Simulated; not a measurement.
**Band-structure calculation, with input and output: TaPbSe$_{2}$ (part 1 of 2)**

- system: TaPbSe$_{2}$ (4 atoms in the cell)
- method: DFT, PBE, PAW with the program's default frozen-core files, scalar-relativistic, no spin polarisation

The structure derives from an entry of the Crystallography Open Database. It belongs to a series of runs on one base structure; here: PAW files in place of LAPW. Figures and captions count atoms from 1; the log counts them from 0 in places.

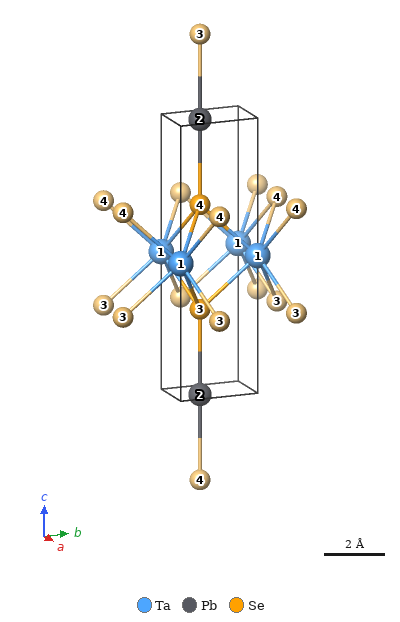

*The structure (ball-and-stick view of the cell of the calculation, seen slightly off an axis; neighbours outside the cell are drawn fainter; atoms are numbered from 1 in the order of the input).*

Near neighbours in the crystal (not all of them lie inside the picture): Ta has 6 Se at 2.66 Å; Pb has 2 Se at 2.90 Å; Se has 1 Pb at 2.90 Å and 3 Ta at 2.66 Å.

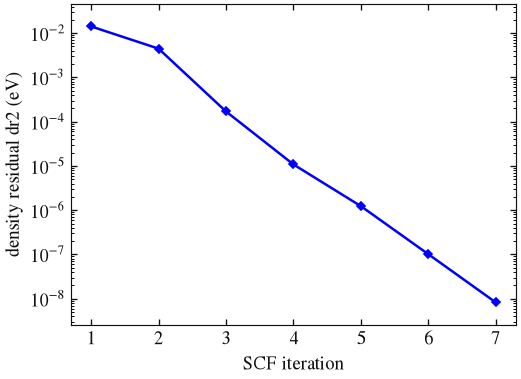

*Convergence of the self-consistent field: density residual dr2 against the SCF iteration.*

The residual falls at every step.

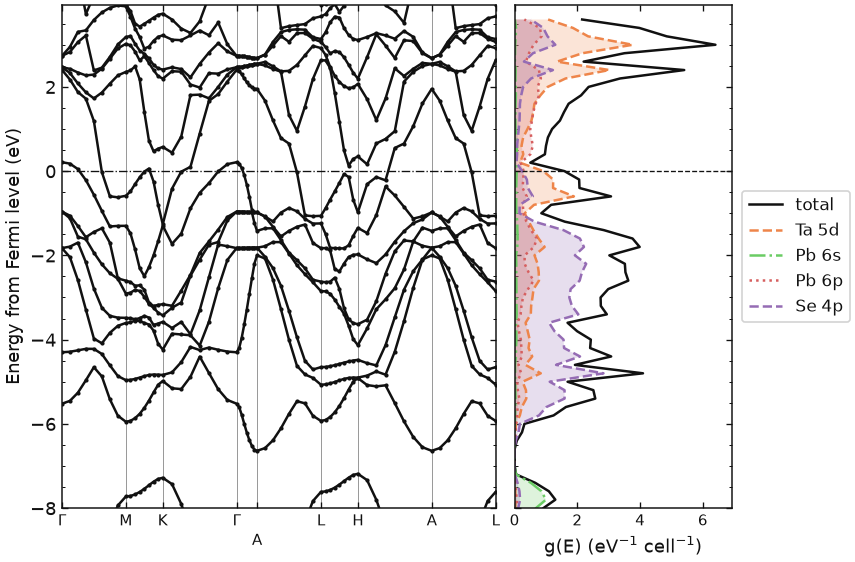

*Band structure along Γ–M–K–Γ–A–L–H–A–L and density of states (projected on Löwdin-orthogonalised atomic shells), with energies from the Fermi level.*

Bands cross the Fermi level: a metal at this level of theory.

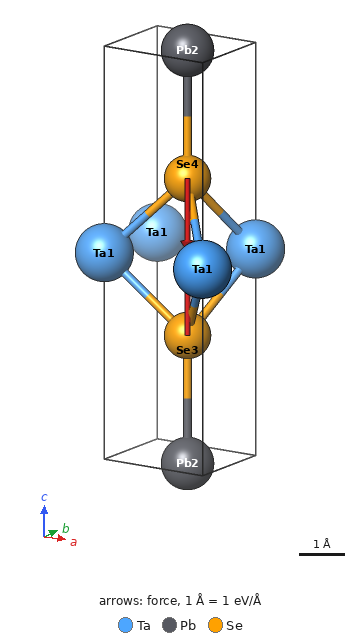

*Forces on the atoms as red arrows (ball-and-stick view of the cell of the calculation, seen slightly off an axis; atoms are numbered from 1 in the order of the input).*

The largest act on Se3, Se4 (1.70 eV/Å). The geometry is not a stationary point of this energy.

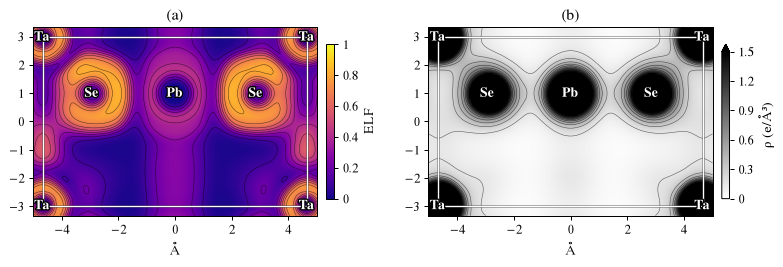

*(a) ELF; (b) valence electron density on the (110) plane of the conventional cell.*

The section cuts through Ta, Pb and Se sites. Ta–Se (2.66 Å): ρ at the midpoint is about 0.42 e/Å³; the ELF is about 0.50 at the midpoint (no shared pair; the contact is polar). Pb–Se (2.90 Å): ρ at the midpoint is about 0.26 e/Å³; the ELF peaks at about 0.85 in the valence shell of Se, 0.8 Å from its nucleus, and drops to about 0.25 between the two atoms. Away from the nuclei the density in this plane falls to 0.02 e/Å³ at its lowest. The ELF has a maximum of about 0.55 in the space between the atoms. The strong features right at Ta lie inside the PAW spheres (semicore, d or f shells) and say nothing about bonding. The fields are those of the smooth PAW valence density.

The input and output of the run follow.

## Input
```yaml
crystal:
  lattice:
    - [3.4400011306, 0.0, 0.0]
    - [-1.7200005653, 2.9791283681, 0.0]
    - [0.0, 0.0, 9.35]
  atoms:
    - { symbol: Ta, position: [0.0, 0.0, 0.5] }
    - { symbol: Pb, position: [0.6666666667, 0.3333333333, 0.0] }
    - { symbol: Se, position: [0.6666666667, 0.3333333333, 0.31] }
    - { symbol: Se, position: [0.6666666667, 0.3333333333, 0.69] }
kpoints:
  mp_grid: { grid: [9, 9, 3] }
  band_path:
    path:
      - [0.0, 0.0, 0.0]
      - [0.5, 0.0, 0.0]
      - [0.3333333333, 0.3333333333, 0.0]
      - [0.0, 0.0, 0.0]
      - [0.0, 0.0, 0.5]
      - [0.5, 0.0, 0.5]
      - [0.3333333333, 0.3333333333, 0.5]
      - [0.0, 0.0, 0.5]
      - [0.5, 0.0, 0.5]
    npoints: 8
scf:
  occupations: { method: fermi_dirac, width: 0.01 }
hamiltonian:
  xc: pbe
  pseudopotentials: { kind: paw }
output:
  forces: true
  stress: true
  eigenvalues: true
  efg: { contact_densities: true }
  populations: true
  bader: true
  dos: { projected: true, de: 0.2, e_range: [-14, 8] }
  write_density: true
  write_potential: true
  elf: true
  volumetric_format: npy
```

Run as:
```bash
dft run input.yaml --threads 1 --pin off --max-ram 3072MiB --backend cpu --events-out ev --progress --plain --runs-dir out
```

## Output
```
Ta, Pb: output.efg is read without spin–orbit coupling, which moves field gradients at and beside such atoms by some per cent and up to a factor of two; PAW files take it under magnetization.noncollinear and magnetization.spin_orbit
Engine: dft, aarch64-unknown-linux-gnu
Pseudopotentials: kind: paw
Pseudopotential: Ta, paw, valence charge 13, recommended cutoff 420 eV (normal), Ta.paw
Pseudopotential: Pb, paw, valence charge 14, recommended cutoff 420 eV (normal), Pb.paw
Pseudopotential: Se, paw, valence charge 16, recommended cutoff 420 eV (normal), Se.paw
Functional definition: PBE
  parameter kappa = 0.804
  parameter beta = 0.06672455060314922
  exchange = pbe_x(kappa = kappa, mu = beta*pi^2/3)
  correlation = pbe_c(beta = beta)
Crystal: 4 atoms, lattice volume = 95.821 Å³
Basis set: ecut = 420 eV, 1879 PW (Γ), exchange–correlation on 48×48×128 points (8 copies of the dense FFT grid, shifted against one another)
Bands: 36, of which v1, the nominal top of the filled ones, is band 30 counted from 1 (29 counted from 0)
Symmetry: 12 space group operations
Space group: P-6m2 (ITA 187), of the structure as read, at distance tolerance 4.6e-5 Å
k-points: 24 of 243 (time reversal used)
Non-local potential: Ta, projectors of the file, l = 0: 3, l = 1: 2, l = 2: 2, l = 3: 1
Non-local potential: Pb, projectors of the file, l = 0: 2, l = 1: 2, l = 2: 2, l = 3: 2
Non-local potential: Se, projectors of the file, l = 0: 2, l = 1: 2, l = 2: 3, l = 3: 1
PAW form: soft (Blöchl's): semilocal exchange-correlation on the pseudo side does not see the compensation charge
PAW one-centre angular grid: Ta, 590 points (default); XC on 64 Gauss nodes
PAW one-centre angular grid: Pb, 590 points (default); XC on 64 Gauss nodes
PAW one-centre angular grid: Se, 590 points (default); XC on 64 Gauss nodes
Initial density: superposition of atomic densities (neutral atoms: chi_scale 0, normalization atom), corrected by the library's trained network
Initial wavefunctions: pseudopotential atomic-orbital guess
Functional: x = pbe(κ = 0.804, μ = 0.2195149727645171), c = pbe(β = 0.06672455060314922)
SCF iter   1: F=—  HF=-32779.246137 eV  |F-HF|=—  |Δ(HF+E_count)|=         —  Δρ=3.29e-3  dr2=1.42e-2  ethr=1.77e-3  ⟨swp⟩=7.0  Hψ=3616  notcnv=0
preconditioner: auto → Resta (q_TF=auto, 2.516 Å⁻¹)  ε∞=4.0  [insulator: Δε(μ)=0.028 eV  Ē_g=12.152 eV  σ=0.010 eV  W_gap=0.61  n_scr=36 (ndim 8)  ℏωp=21.1 eV  f_vac=0.007  D(μ)=4.97/eV (n_scr^D=50)  ε∞_Penn≈4.0]
SCF iter   2: F=—  HF=-32779.247469 eV  |F-HF|=—  |Δ(HF+E_count)|=   1.33e-3  Δρ=1.85e-3  dr2=4.47e-3  ethr=2.40e-5  ⟨swp⟩=2.3  Hψ=1264  notcnv=0  defer=34
SCF iter   3: F=—  HF=-32779.248104 eV  |F-HF|=—  |Δ(HF+E_count)|=   6.35e-4  Δρ=2.52e-4  dr2=1.70e-4  ethr=7.57e-6  ⟨swp⟩=2.0  Hψ=1157  notcnv=0  defer=34
SCF iter   4: F=—  HF=-32779.248100 eV  |F-HF|=—  |Δ(HF+E_count)|=   3.95e-6  Δρ=1.13e-4  dr2=1.08e-5  ethr=2.88e-7  ⟨swp⟩=2.1  Hψ=1502  notcnv=0  defer=34
SCF iter   5: F=—  HF=-32779.248097 eV  |F-HF|=—  |Δ(HF+E_count)|=   3.55e-6  Δρ=2.17e-5  dr2=1.23e-6  ethr=1.84e-8  ⟨swp⟩=2.0  Hψ=1082  notcnv=0  defer=34
SCF iter   6: F=—  HF=-32779.248097 eV  |F-HF|=—  |Δ(HF+E_count)|=   3.03e-7  Δρ=9.42e-6  dr2=1.01e-7  ethr=2.09e-9  ⟨swp⟩=2.0  Hψ=1512  notcnv=0  defer=34
SCF iter   7: F=-32779.248097 eV  HF=-32779.248097 eV  |F-HF|=8.46e-9  |Δ(HF+E_count)|=   2.98e-8  Δρ=2.68e-6  dr2=8.21e-9  ethr=1.69e-10  ⟨swp⟩=12.7  Hψ=6199  notcnv=0
SCF 1 converged in 7 iterations: F = -32779.248097 eV  dr2 = 8.21e-9
  greatest PAW one-centre occupation: 1.000 electrons in one spin orbital (limit 2), on the Se atom at site 3 (counted from 0), in its partial waves of l = 2
NSCF: frozen V_eff on 65 k-points
SCF converged after 7 iterations
Free energy (F): -32779.248097 eV
Harris-Foulkes:  -32779.248097 eV  (|F-HF|=8.46e-9)
Internal energy: -32779.246083 eV  (E = F + TS)
E sigma→0 (E₀):  -32779.247090 eV
Entropy (-TS):   -0.002014 eV (-0.503 meV/atom)
Fermi energy:    11.557748 eV
--- Per-component energies (eV) ---
  E_band       = -902.899608
  E_kinetic    = 891.457240
  E_local      = -7106.415765  (includes V_loc(G=0)·N_el)
  E_nonlocal   = -827.942132
  E_hartree    = 3341.401059
  E_xc         = -648.164700
  E_vxc        = -533.655748  (∫ρ·V_xc dr)
  E_paw        = -22624.275624  (= ΣΔE_a)
  E_vpaw       = -9.145260  (= ΣTr[D̂ρ^β])
  E_aug_tail   = -0.000994  (compensation charges beyond the density's cutoff)
  E_ewald      = -5805.305168
  E_smearing   = -0.002014  (= −TS)
  E_closure    = 0.000000  (closes the sum)
  Σ components = -32779.248097   (vs F -32779.248097, Δ=0.00e0)
--- Forces (eV/Å), atoms counted from 1 ---
  atom   1  Ta     0.00000000     0.00000000     0.00000000
  atom   2  Pb     0.00000000     0.00000000     0.00000000
  atom   3  Se     0.00000000    -0.00000000     1.70139443
  atom   4  Se     0.00000000    -0.00000000    -1.70139443
  max |Σ_I F_I| component: 7.68e-17 eV/Å
--- Stress (GPa, compression-positive) ---
       -0.411908       0.000000       0.000000
        0.000000      -0.411908       0.000000
        0.000000       0.000000      -1.610741
  P = ⅓ Tr σ = -0.8115 GPa (-8.115 kbar)
--- PAW observables at the nuclei: V_zz in 10²¹ V/m², potentials from the cell's mean, atoms counted from 1 ---
  atom   1  Ta V_zz =    -9.089233   η = 0.0000   by run symmetry: allowed
            electrostatic potential = -14489.713776 V   contact ρ = 8154417.645214 e/Å³
  atom   2  Pb V_zz =   +27.411154   η = 0.0000   by run symmetry: allowed
            electrostatic potential = -17480.840626 V   contact ρ = 16532513.846899 e/Å³
  atom   3  Se V_zz =    +6.767646   η = 0.0000   by run symmetry: allowed
            electrostatic potential = -4715.184884 V   contact ρ = 262880.133016 e/Å³
  atom   4  Se V_zz =    +6.767646   η = 0.0000   by run symmetry: allowed
            electrostatic potential = -4715.184884 V   contact ρ = 262880.133016 e/Å³
--- Band table (eV; the first three rows and the last of 24) ---
  k-point 0: bands = ["-56.7553", "-36.1620", "-36.1611", "-36.1539", "-36.1539", "-36.1534", "-36.1534", "-36.1234", "-36.1234", "-36.1233", "-36.1233", "-23.2461", "-23.1371", "-23.1371", "-5.7665", "-5.6132", "-5.6132", "-5.4782", "-5.4782", "-2.9141", "-2.0706", "1.0279", "6.0358", "7.2569", "9.7304", "9.7304", "10.5963", "10.5963", "11.7697", "13.9646", "14.0249", "14.0249", "14.2926", "14.2926", "15.7262", "18.2438"]
  k-point 1: bands = ["-56.7552", "-36.1620", "-36.1611", "-36.1539", "-36.1539", "-36.1534", "-36.1534", "-36.1234", "-36.1234", "-36.1233", "-36.1233", "-23.2461", "-23.1371", "-23.1371", "-5.7643", "-5.6132", "-5.6132", "-5.4782", "-5.4782", "-2.8910", "-2.1431", "1.2180", "5.1202", "8.7660", "9.7373", "9.7373", "10.5825", "10.5825", "10.8513", "13.5792", "14.0797", "14.0797", "14.2561", "14.2561", "16.3351", "18.1621"]
  k-point 2: bands = ["-56.7543", "-36.1619", "-36.1609", "-36.1539", "-36.1539", "-36.1536", "-36.1535", "-36.1234", "-36.1233", "-36.1231", "-36.1230", "-23.2414", "-23.1609", "-23.1427", "-5.7470", "-5.6180", "-5.5810", "-5.4962", "-5.4822", "-2.7663", "-1.9870", "1.2299", "6.2442", "7.2944", "9.1111", "9.8351", "10.1191", "10.3184", "11.6459", "13.4932", "13.6919", "13.9197", "14.5620", "14.7771", "16.4400", "16.8026"]
  k-point 23: bands = ["-56.7460", "-36.1608", "-36.1598", "-36.1546", "-36.1545", "-36.1540", "-36.1540", "-36.1221", "-36.1219", "-36.1219", "-36.1218", "-23.2864", "-23.2663", "-23.2012", "-5.5812", "-5.5812", "-5.5743", "-5.4911", "-5.4910", "-1.1479", "-1.0803", "4.3474", "6.6258", "6.6702", "7.2181", "7.4020", "7.9738", "9.3595", "10.2251", "10.5112", "11.9552", "13.7539", "13.8512", "14.4720", "15.9852", "16.1742"]
--- Löwdin populations: 4 sites ---
  site symbol       q [e]
     0     Ta     12.5628
     1     Pb     13.8414
     2     Se     16.1928
     3     Se     16.1928
  spilling = 0.003563 (of n_electrons = 59.000000)
--- Bader charges: 4 sites ---
  site symbol  charge [e]  shift [e]
     0     Ta      1.3574     0.0045
     1     Pb      0.3204     0.0000
     2     Se     -0.8389     0.0022
     3     Se     -0.8389     0.0022
  estimated error of the sums over rays = 4.3e-4 e
```

## File bader_charges.tsv
```
# site	symbol	x_ang	y_ang	z_ang	partial_charge_e	electrons	volume_ang3	relative_density_drop	shared_charge_e	partial_wave_shift_e
# quadrature_error_electrons = 4.3e-4
0	Ta	0.0000	0.0000	4.6750	1.35740	71.64260	15.62	-	1.35740	0.00449
1	Pb	1.7200	0.9930	0.0000	0.32037	81.67963	29.98	-	0.32037	0.00000
2	Se	1.7200	0.9930	2.8985	-0.83888	34.83888	25.11	-	-0.83888	0.00225
3	Se	1.7200	0.9930	6.4515	-0.83888	34.83888	25.11	-	-0.83888	0.00225
```

Run time: the run behind this (4 atoms in its input) took 51 s on one thread (processor not recorded). The program was a development build.
